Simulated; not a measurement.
# WSi₆: geometry relaxation (part 4 of 4)

WSi₆ (slab, 7 atoms in the cell); DFT PBEsol, scalar-relativistic, plane waves, PAW, spin-polarised; cutoff 420 eV, 9×9×1 k-mesh, Gaussian smearing of 0.05 eV, collinear spins. The structure derives from a Materials Project entry. The input holds or restrains some coordinates. It belongs to a series of runs on one base structure; here: W over the place (0/6, 1/6) of the surface cell, its height relaxed.

Geometry of the input (Å; fractional positions):
```
3.8249  0.0000  0.0000
-1.9124  3.3125  0.0000
0.0000  0.0000  26.1211
Si 0.6667  0.3333  0.3254
Si 0.3333  0.6667  0.3559
Si 0.3333  0.6667  0.4465
Si 0.6667  0.3333  0.4756
Si 0.6667  0.3333  0.5673
Si 0.3333  0.6667  0.5929
W  0.3333  0.8333  0.6948
```

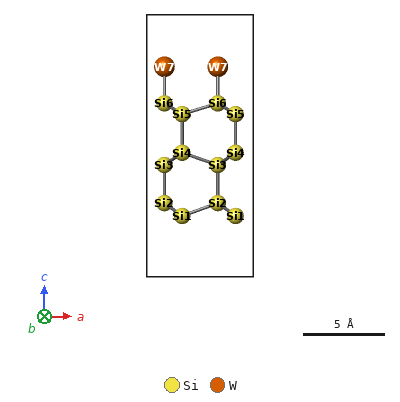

*The geometry at step 3 of the log (ball-and-stick view of the 2 × 1 repeat of the cell, with the vacuum cut short, along the b axis; atoms are numbered from 1 in the order of the input).*

File populations.tsv
```
# site	symbol	l	j	q_up	q_dn
# orbitals = lowdin
# n_electrons = 38.000000
# spilling = 0.010378
0	Si	0_3S	-	0.626295	0.707004
0	Si	1_3P	-	1.017993	1.587772
1	Si	0_3S	-	0.597185	0.593897
1	Si	1_3P	-	1.390370	1.394374
2	Si	0_3S	-	0.591865	0.608512
2	Si	1_3P	-	1.334457	1.413236
3	Si	0_3S	-	0.602058	0.600638
3	Si	1_3P	-	1.378737	1.374606
4	Si	0_3S	-	0.612443	0.583777
4	Si	1_3P	-	1.429720	1.361550
5	Si	0_3S	-	0.593464	0.604519
5	Si	1_3P	-	1.360480	1.437190
6	W	0_5S	-	0.992491	0.992645
6	W	0_6S	-	0.591547	0.495226
6	W	1_5P	-	2.993008	2.993168
6	W	2_5D	-	3.761444	0.983958
```

Trajectory as extended XYZ (Å, eV, eV/Å), 5 frames, from step=1 to step=5
```
7
Lattice="3.8249 0.0000 0.0000 -1.9124 3.3125 0.0000 0.0000 0.0000 26.1211" Properties=species:S:1:pos:R:3:forces:R:3 step=1 energy=-13977.15724
Si    1.9124    1.1041    8.5000    0.0105  -0.0102   0.4471
Si    0.0000    2.2083    9.2968   -0.0009  -0.0041  -0.6760
Si    0.0000    2.2083   11.6622   -0.0072   0.0161   0.0346
Si    1.9124    1.1041   12.4243   -0.0113   0.0045   0.1045
Si    1.9124    1.1041   14.8176   -0.0027   0.0239  -0.4087
Si    0.0000    2.2083   15.4882   -0.1403   0.2046   2.1113
W    -0.3187    2.7604   18.1482    0.1518  -0.2349  -1.6128
7
Lattice="3.8249 0.0000 0.0000 -1.9124 3.3125 0.0000 0.0000 0.0000 26.1211" Properties=species:S:1:pos:R:3:forces:R:3 step=2 energy=-13977.42210
Si    1.9124    1.1041    8.5000    0.0100  -0.0144   0.4384
Si    0.0000    2.2083    9.2968   -0.0004  -0.0023  -0.6581
Si    0.0000    2.2083   11.6622   -0.0046   0.0214   0.0189
Si    1.9124    1.1041   12.4243   -0.0172  -0.0048   0.1065
Si    1.9124    1.1041   14.8176   -0.0239   0.0493  -0.4784
Si    0.0000    2.2083   15.4882   -0.0444   0.0631   1.5693
W    -0.3187    2.7604   17.9532    0.0806  -0.1122  -0.9963
7
Lattice="3.8249 0.0000 0.0000 -1.9124 3.3125 0.0000 0.0000 0.0000 26.1211" Properties=species:S:1:pos:R:3:forces:R:3 step=3 energy=-13977.49044
Si    1.9124    1.1041    8.5000    0.0169  -0.0200   0.4326
Si    0.0000    2.2083    9.2968   -0.0071   0.0046  -0.6420
Si    0.0000    2.2083   11.6622   -0.0084   0.0232   0.0030
Si    1.9124    1.1041   12.4243   -0.0153  -0.0189   0.1048
Si    1.9124    1.1041   14.8176   -0.0512   0.0933  -0.5334
Si    0.0000    2.2083   15.4882    0.2031  -0.3351   0.1555
W    -0.3187    2.7604   17.7582   -0.1382   0.2533   0.4803
7
Lattice="3.8249 0.0000 0.0000 -1.9124 3.3125 0.0000 0.0000 0.0000 26.1211" Properties=species:S:1:pos:R:3:forces:R:3 step=4 energy=-13977.50170
Si    1.9124    1.1041    8.5000    0.0154  -0.0184   0.4389
Si    0.0000    2.2083    9.2968   -0.0052   0.0016  -0.6528
Si    0.0000    2.2083   11.6622   -0.0088   0.0244   0.0131
Si    1.9124    1.1041   12.4243   -0.0147  -0.0156   0.1017
Si    1.9124    1.1041   14.8176   -0.0418   0.0767  -0.5179
Si    0.0000    2.2083   15.4882    0.1089  -0.1828   0.6676
W    -0.3187    2.7604   17.8130   -0.0536   0.1139  -0.0515
7
Lattice="3.8249 0.0000 0.0000 -1.9124 3.3125 0.0000 0.0000 0.0000 26.1211" Properties=species:S:1:pos:R:3:forces:R:3 step=5 energy=-13977.50186
Si    1.9124    1.1041    8.5000    0.0156  -0.0186   0.4385
Si    0.0000    2.2083    9.2968   -0.0054   0.0019  -0.6521
Si    0.0000    2.2083   11.6622   -0.0088   0.0244   0.0122
Si    1.9124    1.1041   12.4243   -0.0147  -0.0160   0.1010
Si    1.9124    1.1041   14.8176   -0.0428   0.0782  -0.5189
Si    0.0000    2.2083   15.4882    0.1177  -0.1968   0.6198
W    -0.3187    2.7604   17.8073   -0.0616   0.1269  -0.0007
```

Key numbers

```csv
quantity,value
outcome,converged under the restraints of the input
electrons treated,38
free energy,−13977.5019 eV
"work function, top face",4.01 eV
"work function, bottom face",4.75 eV
Fermi energy,0.782 eV
gap on the k-point mesh,none (metallic)
net moment of the cell,2.21 μB
integrated absolute moment,3.86 μB
final volume,330.95 Å³
work function (upper face),4.01 eV
"largest force (length of the vector) at the end, held atoms and coordinates included",0.661 eV/Å
hardware,"1 thread of Arm Neoverse V2, 24 GiB of memory available, shared host"
wall time,8 min
peak memory,0.99 GiB
```

Remarks

Warnings of the run: the exchange-correlation potential is rough where the density is thin. Spin–orbit coupling is left out, which matters for W.
